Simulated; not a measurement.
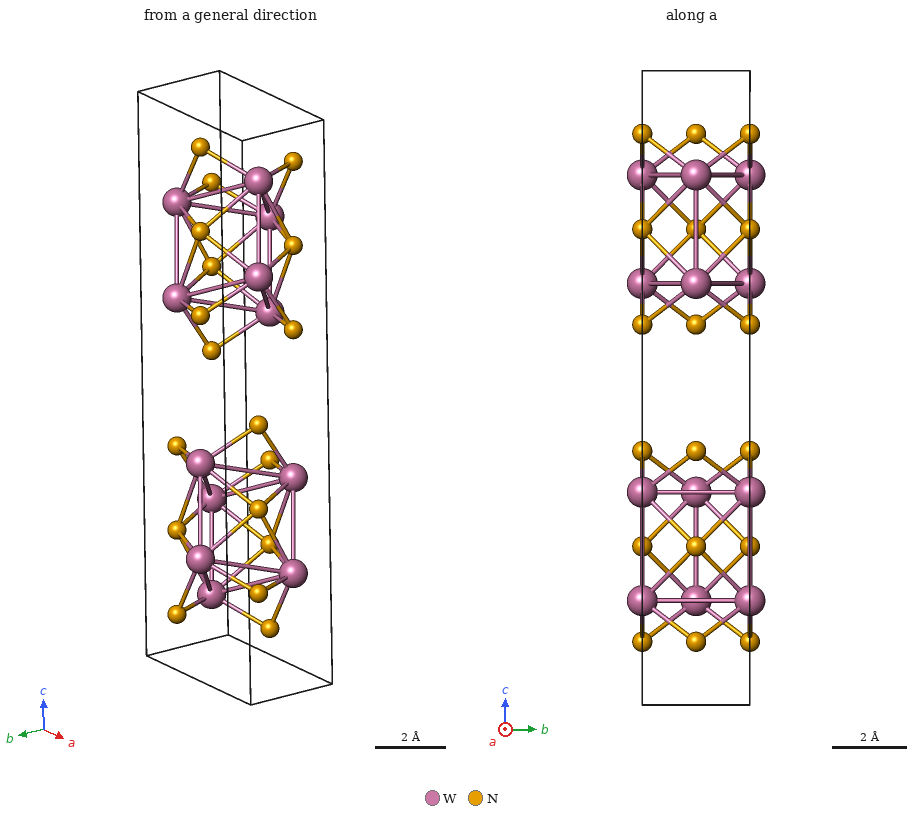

View from a general direction and along the a axis, drawn as a ball-and-stick model. The frame is the conventional unit cell; atoms at its boundary are shown with their periodic copies.

Bonds shown: N–W up to 2.54 Å, W–W up to 2.98 Å (cut-off distances).

Formula?

Answer. W₂N₃. The cell holds 8 W, 12 N, counting shared atoms by their share.

Which of the Bravais lattices applies?

Answer. Base-centred monoclinic.

State the space group and its number.

Answer. C2/m (No. 12), with W on 4i, W on 4i, N on 4i, N on 4i and N on 4i.

The structure was taken from a structure listed in the Materials Project. The cell was then strained or its atoms displaced on purpose. A calculation with the program used it as input.

Cost: the PBE single point behind this (10 atoms in its input) took 17 s (wall time) on 2 threads of virtual AMD Turin (Zen 5), with a peak memory of 1 GiB. The host was shared with other jobs. The program was a development build.
